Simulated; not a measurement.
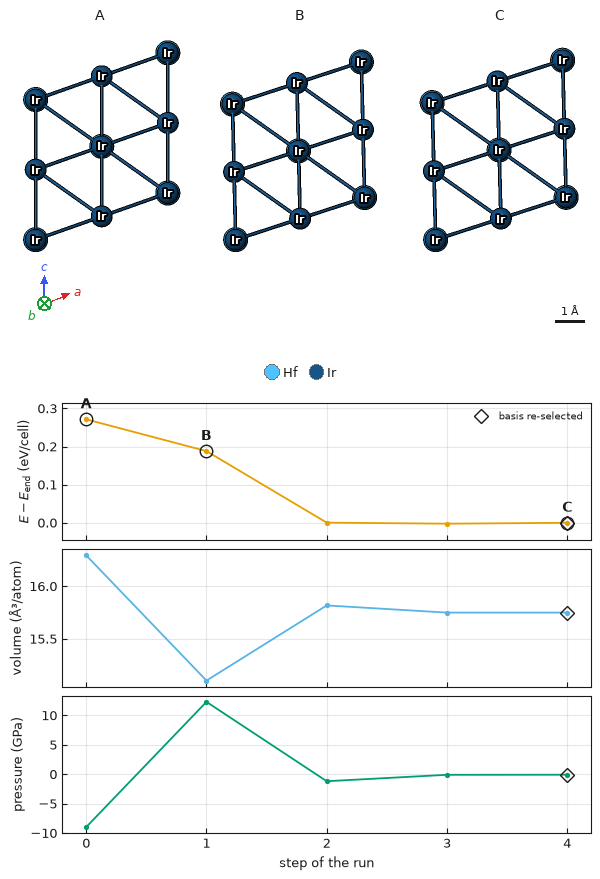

Frames of a relaxation of a crystal of HfIr3 (set up in Cmmm), marked on the history of the run. Style: ball-and-stick. Shown: the cell of the calculation, along the b axis.

Case: 2 of 8 Ir sites taken by Hf, cell and atoms relaxed.

The calculation used an electronic-structure code, DFT PBE, scalar-relativistic, plane waves, PAW.

The input:
```yaml
crystal:
  lattice:
    - [-4.0242893895, 0.0, 4.0242893895]
    - [-4.0242893895, -4.0242893895, 0.0]
    - [0.0, -4.0242893895, 4.0242893895]
  atoms:
    - { symbol: Hf, position: [0.0, 0.5, 0.0] }
    - { symbol: Ir, position: [0.0, 0.0, 0.0] }
    - { symbol: Ir, position: [0.0, 0.5, 0.5] }
    - { symbol: Ir, position: [0.0, 0.0, 0.5] }
    - { symbol: Ir, position: [0.5, 0.5, 0.0] }
    - { symbol: Ir, position: [0.5, 0.0, 0.0] }
    - { symbol: Hf, position: [0.5, 0.5, 0.5] }
    - { symbol: Ir, position: [0.5, 0.0, 0.5] }
basis:
  ecutwfc: 420
kpoints:
  mp_grid: { grid: [8, 8, 8] }
hamiltonian:
  xc: pbe
scf:
  occupations: { method: gaussian, width: 0.1 }
output:
  forces: true
  stress: true
  eigenvalues: true
relax:
  adjacent_minimum: "off"
  f_tol: 0.015
  max_steps: 60
  cell: { stress_tol: 0.15 }
```

Launched with:
```bash
dft run input.yaml --threads 1 --pin off --max-ram 2560MiB --backend cpu --events-out ev --progress --plain --runs-dir out
```

Question: Describe the path.

Answer: The atoms keep their places relative to the cell (all moves are under 0.005 Å). The drawn cell changes as follows: a = c 5.691 → 5.590 Å (−1.8 %), b 5.691 → 5.648 Å (−0.8 %), α 60.0° → 59.7°, β 60.0° → 62.1°, γ 60.0° → 59.7°; the volume changes by −3.3 %. Some distances before and after: Ir2–Ir3 2.846 → 2.795 Å, Hf1–Ir3 2.846 → 2.795 Å, Ir2–Ir8 2.846 → 2.885 Å, Hf1–Hf7 2.846 → 2.885 Å. The space group stays Cmmm (No. 65). The energy falls by 0.271 eV per cell of the calculation in 3 accepted moves (4 points after the start). All forces vanish by symmetry, so only the cell relaxes. The pressure goes from −8.97 to −0.08 GPa. The SCF was repeated once at an unchanged geometry on a basis and grid sized afresh for the cell, which shifted the energy by 2.3 meV per cell of the calculation at most. From step 0 to 1: volume −7.3 %, energy −83.3 meV per cell of the calculation. From step 1 to 4: volume +4.3 %, energy −0.188 eV per cell of the calculation.

Run time: the PBE cell relaxation behind this (8 atoms in its input) needed 2.9 min of wall time on one thread of Intel Xeon 6975P-C (Granite Rapids), with a peak memory of 1 GiB. The host was shared, and the program was a development build.
